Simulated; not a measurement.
## Two runs on HfSn15O16

System: HfSn15O16 (defect cell, 32 atoms in the cell, total charge −1).
Method of the first run: DFT PBE, scalar-relativistic, plane waves, PAW, spin-polarised.

The structure derives from a Materials Project entry. Text and figures count atoms from 1; the logs count them from 0 in places.

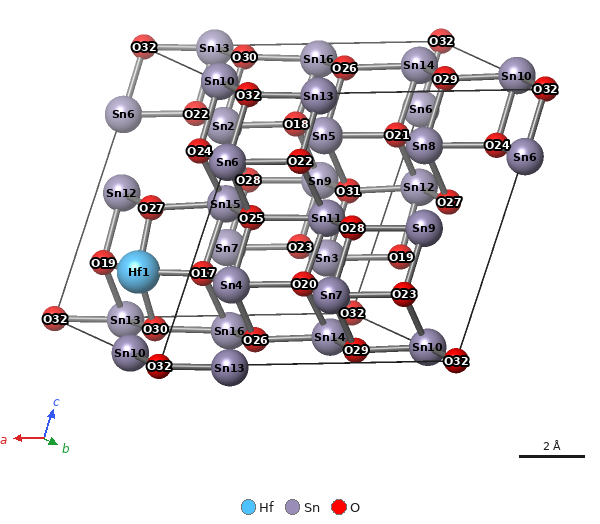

Figure 1. The input geometry (ball-and-stick view of the cell of the calculation, seen at an oblique angle; atoms are numbered from 1 in the order of the input). An atom can appear more than once, as a periodic image. Near neighbours in the periodic cell (some may lie outside the picture): Hf has 4 O at 2.04 to 2.06 Å; Sn has 4 O at 2.21 to 2.35 Å; O has 1 Hf at 2.04 to 2.06 Å and 3 Sn at 2.28 to 2.35 Å; O has 4 Sn at 2.21 to 2.34 Å.

## The input, the first run
```yaml
crystal:
  lattice:
    - [-7.7365256645, 0.0, 5.0662402388]
    - [7.7365256645, 0.0, 5.0662402388]
    - [0.0, 7.7365256645, -5.0662402388]
  atoms:
    - { symbol: Hf, position: [0.9523543947, 0.4536902001, 0.2511781076], spin: 0.2 }
    - { symbol: Sn, position: [0.7407411123, 0.2412780022, 0.7480365654] }
    - { symbol: Sn, position: [0.2429168337, 0.241283771, 0.2503034745] }
    - { symbol: Sn, position: [0.7407351748, 0.7435143594, 0.2501439658] }
    - { symbol: Sn, position: [0.4906591948, 0.4912608855, 0.7501445736] }
    - { symbol: Sn, position: [0.9908194135, 0.9914621097, 0.7503836974] }
    - { symbol: Sn, position: [0.4913839755, 0.991966447, 0.2501748271] }
    - { symbol: Sn, position: [0.2428423972, 0.7435392685, 0.7524465746] }
    - { symbol: Sn, position: [0.2554503079, -0.0013503327, 0.4929546054] }
    - { symbol: Sn, position: [0.0126855321, 0.7559723309, 0.0075796912] }
    - { symbol: Sn, position: [0.4982721815, 0.7560213278, 0.49292431] }
    - { symbol: Sn, position: [0.0184358833, 0.2600937663, 0.5091133132] }
    - { symbol: Sn, position: [0.7595161398, 0.0012090566, -0.0087022936] }
    - { symbol: Sn, position: [0.2554444033, 0.5132316766, 0.0074532249] }
    - { symbol: Sn, position: [0.7595984689, 0.5192493489, 0.5092759909] }
    - { symbol: Sn, position: [0.5005756223, 0.2601465464, -0.0087492768] }
    - { symbol: O, position: [0.7514309238, 0.4994251159, 0.2493616936], spin: 0.2 }
    - { symbol: O, position: [0.5025203604, 0.2520369161, 0.7508039366] }
    - { symbol: O, position: [0.0023073175, 0.2573812365, 0.2522388864], spin: 0.2 }
    - { symbol: O, position: [0.5008839634, 0.7515807948, 0.2501889991] }
    - { symbol: O, position: [0.2507724122, 0.5023957912, 0.749497396] }
    - { symbol: O, position: [0.7513580246, 0.0028314024, 0.7507384894] }
    - { symbol: O, position: [0.2510295999, 0.0013626845, 0.2502143356] }
    - { symbol: O, position: [0.0018764285, 0.7516810276, 0.7499118898] }
    - { symbol: O, position: [0.7516630777, 0.7516485192, 0.4992606893] }
    - { symbol: O, position: [0.5021893174, 0.5023690585, 0.0010049726] }
    - { symbol: O, position: [0.0012000341, 0.5035740779, 0.4972425535], spin: 0.2 }
    - { symbol: O, position: [0.500900665, 0.0014181752, 0.5000396141] }
    - { symbol: O, position: [0.250996895, 0.7515218825, 0.0003859091] }
    - { symbol: O, position: [0.7537972025, 0.2563504531, 0.0036192307], spin: 0.2 }
    - { symbol: O, position: [0.250869196, 0.2518448757, 0.4993067515] }
    - { symbol: O, position: [0.0018497942, 0.0031490584, 0.0013829355] }
  host:
    lattice:
      - [3.8682628323, 0.0, 0.0]
      - [0.0, 3.8682628323, 0.0]
      - [0.0, 0.0, 5.0662402388]
    atoms:
      - { symbol: Sn, position: [0.0, 0.5, 0.2287756773] }
      - { symbol: Sn, position: [0.5, 0.0, 0.7712243227] }
      - { symbol: O, position: [0.5, 0.5, 0.0] }
      - { symbol: O, position: [0.0, 0.0, 0.0] }
total_charge: -1
basis:
  ecutwfc: 420
  xc_grid: 2
kpoints:
  mp_grid: { grid: [3, 3, 3], shift: [0.0, 0.0, 0.0] }
hamiltonian:
  xc: pbe
scf:
  occupations: { method: gaussian, width: 0.02 }
output:
  forces: true
  stress: false
  eigenvalues: true
  populations: true
  charged_corrections:
    defect_position: [0.98938784, 0.48938784, 0.25]
    epsilon: [[22.126, 0.0, 0.0], [0.0, 22.126, 0.0], [0.0, 0.0, 11.7743]]
  write_density: true
  write_potential: true
  elf: true
  volumetric_format: npy
magnetization:
  spin_polarized: true
relax:
  adjacent_minimum: "off"
  f_tol: 0.025
  max_steps: 45
```

Command:
```bash
dft run input.yaml --threads 4 --pin off --max-ram 10240MiB --backend cpu --events-out ev --progress --plain --runs-dir out
```

Hardware: 4 threads of Arm Neoverse V2, 24 GiB of memory available, shared host.

## Output, shortened to warnings, some set-up lines, iterations and results (the first run)
```
WARN: the starting moments were not kept: the SCF closed with an absolute magnetisation of 5.8e-5 μB, where they sum to 1 μB in size (5 sites). That is at most 0.1 of that sum. Measured as dr2_m measures the in/out step, that magnetisation stands 4.7e-11 eV from none, at or under the dr2_threshold of 1.6e-5 eV: it is no larger than a step whose dr2_m would equal this threshold. The system may …
Basis set: ecut = 420 eV, 11877 PW (Γ), exchange–correlation on 128×128×128 points (8 copies of the dense FFT grid, shifted against one another)
Symmetry: 1 space group operations
k-points: 14 of 27 (time reversal used)
Initial density: superposition of atomic densities (chi_scale 0.1, normalization cell, long waves kept (reshape's long-wave potential 0.34 eV rms))
[...]
SCF iter   1: F=—  HF=-115162.283857 eV  |F-HF|=—  |Δ(HF+E_count)|=         —  Δρ=3.58e-2 (↑3.58e-2 ↓3.39e-2)  dr2=6.93e1  dr2_m=8.24e-2  M=0.256 μB ∫|m|=0.368 μB  β_m=0.30  …
SCF iter   2: F=—  HF=-115153.561599 eV  |F-HF|=—  |Δ(HF+E_count)|=    8.72e0  Δρ=1.59e-2 (↑1.59e-2 ↓1.57e-2)  dr2=1.19e1  dr2_m=5.51e-2  M=0.224 μB ∫|m|=0.295 μB  β_m=0.38  …
SCF iter   3: F=—  HF=-115153.735314 eV  |F-HF|=—  |Δ(HF+E_count)|=   1.74e-1  Δρ=9.51e-3 (↑8.13e-3 ↓9.51e-3)  dr2=2.67e0  dr2_m=2.03e-2  M=0.088 μB ∫|m|=0.163 μB  β_m=0.51  …
SCF iter   4: F=—  HF=-115155.944973 eV  |F-HF|=—  |Δ(HF+E_count)|=    2.21e0  Δρ=4.65e-3 (↑4.31e-3 ↓4.65e-3)  dr2=8.29e-1  dr2_m=2.61e-3  M=0.023 μB ∫|m|=0.067 μB  β_m=0.67  …
SCF iter   5: F=—  HF=-115156.154009 eV  |F-HF|=—  |Δ(HF+E_count)|=   2.09e-1  Δρ=1.94e-3 (↑1.94e-3 ↓1.87e-3)  dr2=1.43e-1  dr2_m=4.25e-5  M=0.003 μB ∫|m|=0.016 μB  β_m=0.81  …
[... 41 lines ...]
SCF iter   6: F=—  HF=-115156.224624 eV  |F-HF|=—  |Δ(HF+E_count)|=   1.20e-6  Δρ=7.59e-6 (↑7.59e-6 ↓7.47e-6)  dr2=1.31e-6  dr2_m=1.29e-9  M=0.000 μB ∫|m|=0.000 μB  β_m=0.65  …
SCF iter   7: F=—  HF=-115156.224624 eV  |F-HF|=—  |Δ(HF+E_count)|=   1.33e-7  Δρ=2.88e-6 (↑2.88e-6 ↓2.82e-6)  dr2=1.81e-7  dr2_m=5.29e-10  M=0.000 μB ∫|m|=0.000 μB  β_m=0.65 …
SCF iter   8: F=-115156.224625 eV  HF=-115156.224625 eV  |F-HF|=1.00e-8  |Δ(HF+E_count)|=   5.35e-8  Δρ=8.16e-7 (↑8.11e-7 ↓8.16e-7)  dr2=1.61e-8  dr2_m=7.04e-11  M=0.000 μB …
SCF 5 converged in 8 iterations: F = -115156.224625 eV  dr2 = 1.61e-8
relax step   5: F+E_penalty+E_count = -115156.22462452 eV  Δ(F+E_penalty+E_count) = -3.079e-3 eV  max|allowed force component| = 8.634e-3 eV/Å  Δτ_max = 0.0201 Å  (8 SCF …
SCF converged after 8 iterations
Magnetization: 0.0000 μB (166.5000 up, 166.5000 down)
Absolute magnetization: 0.0000 μB (∫|ρ↑−ρ↓|, with the PAW one-centre terms)
Spin contamination: 0.0000 ħ² per cell (⟨S²⟩ above its minimum at these occupations)
Per-site moments (μB) at R_I (Å): [(1.0443851881210688e-7, 0.8466744465208985), (4.396458699740164e-8, 0.9302544448374999), (4.759115567588815e-8, 0.9300491540840652), (4.927662227885543e-8, 0.930335341954627), (4.5815491522927746e-8, 0.9341833114418095), (4.5897420625011615e-8, …
Free energy (F): -115156.224625 eV
Harris-Foulkes:  -115156.224625 eV  (|F-HF|=1.00e-8)
Internal energy: -115156.222235 eV  (E = F + TS)
E sigma→0 (E₀):  -115156.223430 eV
Entropy (-TS):   -0.002390 eV (-0.075 meV/atom)
Fermi energy:    10.084581 eV
--- Per-component energies (eV) ---
  E_band       = -1863.064713
  E_kinetic    = 6013.452819
  E_local      = -29458.733832  (includes V_loc(G=0)·N_el)
  E_nonlocal   = -957.101572
  E_hartree    = 15108.959936
  E_xc         = -7223.245176
  E_vxc        = -3216.518290  (∫ρ·V_xc dr)
  E_paw        = -71493.223148  (= ΣΔE_a)
  E_vpaw       = -4462.118280  (= ΣTr[D̂ρ^β])
  E_aug_tail   = 0.038147  (compensation charges beyond the density's cutoff)
  E_ewald      = -27146.369409
  E_smearing   = -0.002390  (= −TS)
  E_closure    = 0.000000  (closes the sum)
  E_deformation_potential = -14.518614  (in the stress; not in F)
  Σ components = -115156.224625   (vs F -115156.224625, Δ=0.00e0)
--- Forces (eV/Å), atoms counted from 1 ---
[...]
```

The input of the second run differs as follows (lines with − go, lines with + come):
```diff
-total_charge: -1
+total_charge: 1
-  write_density: true
-  write_potential: true
-  elf: true
-  volumetric_format: npy
```

How does the second run compare with the first run?

The total energies belong to different systems, so their difference says nothing on which is more stable or more accurate. A gap of 0.12 eV opens on the mesh, where the first run has none. The net moment of the cell goes from 0.00 to 1.00 μB. A charged cell is computed with a uniform neutralising background, so its energy and pressure depend on the cell and aren't those of a real crystal. The SCF takes 33 iterations over all geometry steps against 41.

## Output, shortened to warnings, some set-up lines, iterations and results (the second run)
```
Basis set: ecut = 420 eV, 11877 PW (Γ), exchange–correlation on 128×128×128 points (8 copies of the dense FFT grid, shifted against one another)
Symmetry: 1 space group operations
k-points: 14 of 27 (time reversal used)
Initial density: superposition of atomic densities (chi_scale 0.1, normalization cell, long waves kept (reshape's long-wave potential 0.34 eV rms))
[...]
SCF iter   1: F=—  HF=-115182.757817 eV  |F-HF|=—  |Δ(HF+E_count)|=         —  Δρ=3.69e-2 (↑3.69e-2 ↓3.57e-2)  dr2=7.45e1  dr2_m=9.44e-2  M=0.078 μB ∫|m|=0.267 μB  β_m=0.30  …
SCF iter   2: F=—  HF=-115173.396931 eV  |F-HF|=—  |Δ(HF+E_count)|=    9.36e0  Δρ=1.75e-2 (↑1.75e-2 ↓1.74e-2)  dr2=1.16e1  dr2_m=5.57e-2  M=0.370 μB ∫|m|=0.444 μB  β_m=0.38  …
SCF iter   3: F=—  HF=-115173.298498 eV  |F-HF|=—  |Δ(HF+E_count)|=   9.84e-2  Δρ=1.06e-2 (↑9.40e-3 ↓1.06e-2)  dr2=2.93e0  dr2_m=3.38e-2  M=0.828 μB ∫|m|=0.855 μB  β_m=0.51  …
SCF iter   4: F=—  HF=-115175.568974 eV  |F-HF|=—  |Δ(HF+E_count)|=    2.27e0  Δρ=5.08e-3 (↑4.40e-3 ↓5.08e-3)  dr2=9.09e-1  dr2_m=5.99e-3  M=0.999 μB ∫|m|=1.025 μB  β_m=0.67  …
SCF iter   5: F=—  HF=-115175.764857 eV  |F-HF|=—  |Δ(HF+E_count)|=   1.96e-1  Δρ=1.97e-3 (↑1.90e-3 ↓1.97e-3)  dr2=1.69e-1  dr2_m=5.15e-4  M=1.000 μB ∫|m|=1.063 μB  β_m=0.83  …
[... 31 lines ...]
SCF iter   5: F=—  HF=-115175.878992 eV  |F-HF|=—  |Δ(HF+E_count)|=   7.96e-9  Δρ=5.48e-6 (↑5.48e-6 ↓4.78e-6)  dr2=7.03e-7  dr2_m=3.76e-9  M=1.000 μB ∫|m|=1.076 μB  β_m=0.64  …
SCF iter   6: F=—  HF=-115175.878993 eV  |F-HF|=—  |Δ(HF+E_count)|=   1.67e-7  Δρ=2.29e-6 (↑2.18e-6 ↓2.29e-6)  dr2=1.25e-7  dr2_m=5.50e-10  M=1.000 μB ∫|m|=1.076 μB  β_m=0.71 …
SCF iter   7: F=-115175.878993 eV  HF=-115175.878993 eV  |F-HF|=3.97e-8  |Δ(HF+E_count)|=   5.41e-8  Δρ=1.49e-6 (↑1.49e-6 ↓1.43e-6)  dr2=5.19e-8  dr2_m=2.18e-10  M=1.000 μB …
SCF 4 converged in 7 iterations: F = -115175.878993 eV  dr2 = 5.19e-8
relax step   4: F+E_penalty+E_count = -115175.87899260 eV  Δ(F+E_penalty+E_count) = -5.810e-4 eV  max|allowed force component| = 7.148e-3 eV/Å  Δτ_max = 0.0068 Å  (7 SCF …
SCF converged after 7 iterations
Magnetization: 1.0000 μB (166.0000 up, 165.0000 down)
Absolute magnetization: 1.0774 μB (∫|ρ↑−ρ↓|, with the PAW one-centre terms)
Spin contamination: 0.0046 ħ² per cell (⟨S²⟩ above its minimum at these occupations)
Per-site moments (μB) at R_I (Å): [(0.0983636797617582, 0.8442089626987563), (0.001966234551982802, 0.9190857346874652), (0.0019654676913251376, 0.9190964532495352), (0.0019673018951940385, 0.9190416887273589), (0.0013242749252886873, 0.9327425781577087), (0.0013239760716821836, …
Free energy (F): -115175.878993 eV
Harris-Foulkes:  -115175.878993 eV  (|F-HF|=3.97e-8)
Internal energy: -115175.878993 eV  (E = F + TS)
E sigma→0 (E₀):  -115175.878993 eV
Entropy (-TS):   -0.000000 eV (-0.000 meV/atom)
Fermi energy:    9.469712 eV
--- Per-component energies (eV) ---
  E_band       = -1878.033214
  E_kinetic    = 5995.187153
  E_local      = -29821.356701  (includes V_loc(G=0)·N_el)
  E_nonlocal   = -958.923345
  E_hartree    = 15282.402832
  E_xc         = -7206.895833
  E_vxc        = -3195.284237  (∫ρ·V_xc dr)
  E_paw        = -71493.108186  (= ΣΔE_a)
  E_vpaw       = -4462.497247  (= ΣTr[D̂ρ^β])
  E_aug_tail   = 0.038167  (compensation charges beyond the density's cutoff)
  E_ewald      = -26973.223079
  E_smearing   = -0.000000  (= −TS)
  E_closure    = 0.000000  (closes the sum)
  E_deformation_potential = 14.518614  (in the stress; not in F)
  Σ components = -115175.878993   (vs F -115175.878993, Δ=0.00e0)
--- Forces (eV/Å), atoms counted from 1 ---
[...]
```

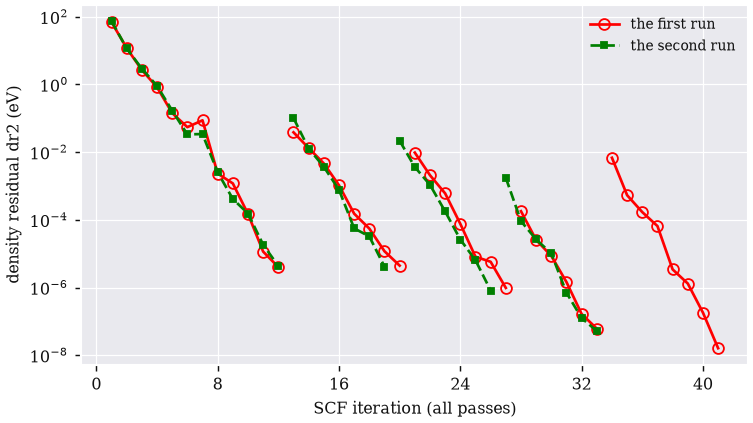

Figure 2. Convergence of the two runs: density residual dr2 against the SCF iteration. A break in a curve parts two SCF passes. The first run takes 41 iterations in all, and the second run takes 33.

## The two runs side by side

```tsv
quantity	the first run	the second run
outcome	converged	converged
free energy per atom (eV)	−3598.6320	−3599.2462
gap on the mesh (eV)	0.00	0.12
net moment of the cell (μB)	0.00	1.00
absolute moment of the cell (μB)	0.00	1.08
largest force (eV/Å)	0.009	0.009
SCF iterations	41	33
irreducible k-points	14	14
wall time (shared host)	16 min	12 min
```

For both runs: The cell is charged and computed with a neutralising background, so its energy and pressure depend on the cell and aren't those of a real crystal. Spin–orbit coupling is left out, which matters for Hf. For the first run: Warnings: starting moments were lost or changed.
